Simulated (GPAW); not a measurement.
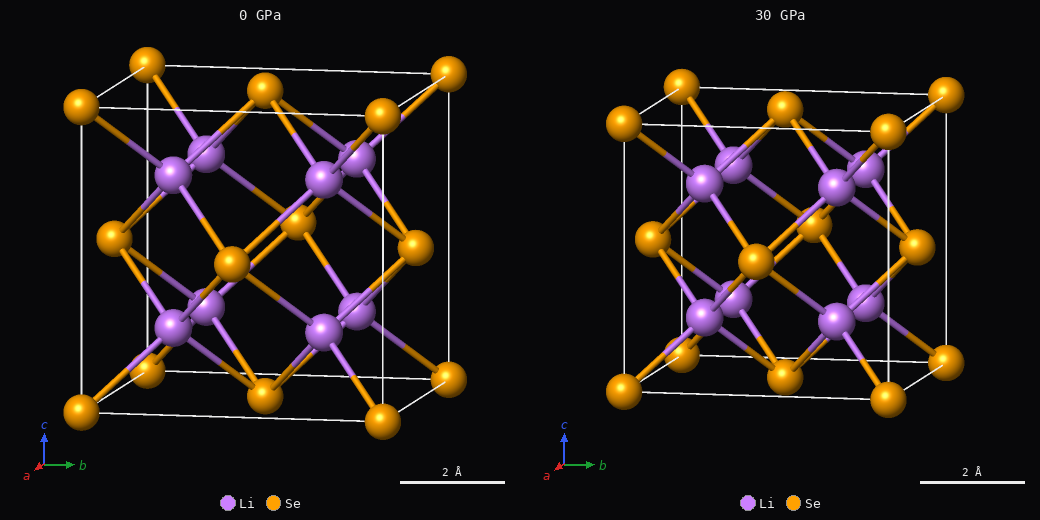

Li₂Se, antifluorite, space group Fm-3m (No. 225), relaxed (cell and atoms) under a series of hydrostatic pressures; the conventional cell is drawn at the lowest and the highest, to one scale (sticks follow a distance rule). The start was a structure as deposited in the Crystallography Open Database.

Alike in all runs: GPAW 26.7.0; functional PBEsol; potentials PAW data sets generated in the run's folder for this functional; cutoff 800 eV; k mesh 8 × 8 × 8 on the run's cell of 3 atoms; occupations fermi-dirac, width 0.05 eV; no spin polarisation; no spin-orbit coupling.

```tsv
pressure (GPa)	volume (Å³/atom)	a (Å)	gap (eV)
0.0	17.576	5.953	2.81
2.0	16.709	5.853	2.76
4.9	15.717	5.735	2.69
9.8	14.518	5.585	2.58
19.9	?	?	?
30.0	11.854	5.220	2.19
```

**What equation of state do the given rows imply, and what volume does it predict for the missing row?**

The fit gives V0 = 17.59 Å³/atom, B0 = 35 GPa and B0′ = 3.9, which puts the volume at 19.9 GPa at 12.91 Å³/atom. The run gave volume 12.908 Å³/atom; a 5.371 Å; gap 2.37 eV.

**How does the gap move over the whole range?**

It narrows from 2.81 to 2.19 eV.

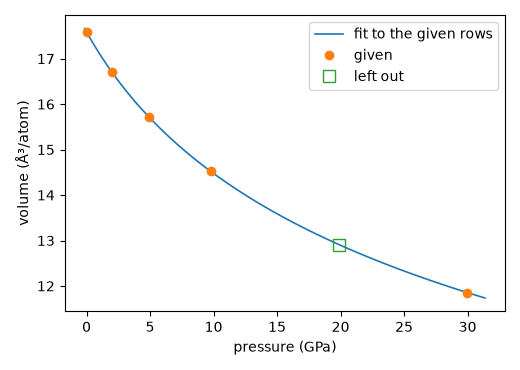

Volume against pressure, with the fit. The structure was kept in its own symmetry, so a change to another phase within this range wouldn't be seen. Gaps are the least found on the k-mesh, which can miss the band edges.

Caveat: later steps reuse the first step's grids; semilocal functionals give gaps below the measured ones.

Time and hardware: 6 timed runs behind this (PBEsol cell relaxation; inputs of 3 atoms) took 54 to 90 s of wall time each (median 72 s), on one thread of Arm Neoverse V1. The hosts were shared, so the times are rough.
